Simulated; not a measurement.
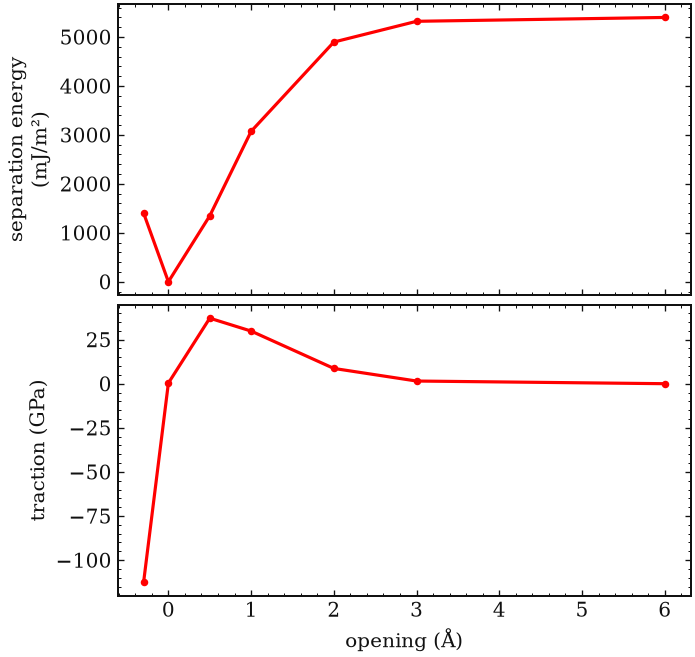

The picture above shows the separation energy and traction against opening for Ru, space group P6_3/mmc (No. 194).

Cell as given: a = 2.720 Å, b = 2.720 Å, c = 12.890 Å, α = 90.00°, β = 90.00°, γ = 60.00°; 6 atoms.

Computed with an electronic-structure code: rigid opening of a crystal across a plane by lengthening cell vector c along the normal, one cut a cell, unrelaxed, by plane-wave density functional theory with PAW datasets, free energies less that of the undisturbed cell; scalar-relativistic. Level: PBE, no spin polarisation.

| setting | value |
| --- | --- |
| wave cutoff | 420 eV |
| k mesh | 25×25×5 |
| occupations | Gaussian |
| smearing width | 0.15 eV |
| k shift | (0, 0, 0) (mesh steps) |
| start | relaxed |
| height of the cut | 0 (fraction of cell vector c) |

The numbers behind the figure:

```tsv
opening (Å)	separation energy (mJ/m²)	traction (GPa)
-0.3	1404.3	-113
0.0	0.0	0
0.5	1346.4	37
1.0	3072.5	30
2.0	4896.9	9
3.0	5320.6	2
6.0	5399.3	0
```

Time and hardware: 7 of the runs behind this (PBE single point; inputs of 6 atoms) needed 11 to 34 s of wall time each (median 23 s), on 2 threads of Intel Xeon Platinum 8488C (Sapphire Rapids). The hosts were shared with other jobs. The program was a development build.
